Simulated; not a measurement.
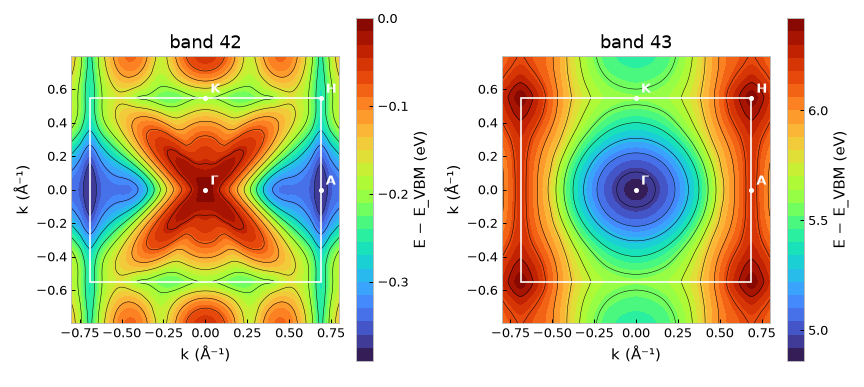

Two bands of AcCl₃ in space group P6_3/m over the plane through Γ, A and K: the highest mostly filled and the lowest mostly empty one.

These are results of an electronic-structure code, DFT PBE, scalar-relativistic, plane waves, PAW; levels and slopes on a dense k mesh at the converged density, not measurements. No spin polarisation. The levels come from a k mesh of 18×18×24 points. Cell and positions as given, without relaxation (largest force 0.3 eV/Å).

Give both levels and their distance at the named points.

Answer.
```csv
point,lower band (eV),upper band (eV),distance (eV)
Γ,0.00,4.90,4.90
A,−0.38,6.20,6.58
K,−0.20,5.59,5.79
H,−0.26,6.39,6.65
```

Where are the band edges of the whole zone?

Answer. The valence band has one maximum at Γ, principal masses 0.47, 1.44 and 1.44 mₑ; the conduction band has one minimum at Γ, principal masses 0.80, 0.80 and 0.98 mₑ. The gap is direct, 4.90 eV at this level of theory, which underestimates gaps and can reorder valleys that lie close. Another valley lies within 0.05 eV of an edge, so the kind of gap can change with the cell or the functional.

Spin-orbit coupling, left out here, can change the gap, its kind, the place of the band edges and the masses, since the compound holds Ac.

The run behind this (8 atoms in its input) needed 9.2 min of wall time on 2 threads of Arm Neoverse N1, with a peak memory of 3.6 GiB. The command was `dft run input.yaml --threads 2 --pin off --max-ram 5120MiB --backend cpu --events-out ev --progress --plain --runs-dir out`. The host was shared, so the time is rough. The program was a development build.
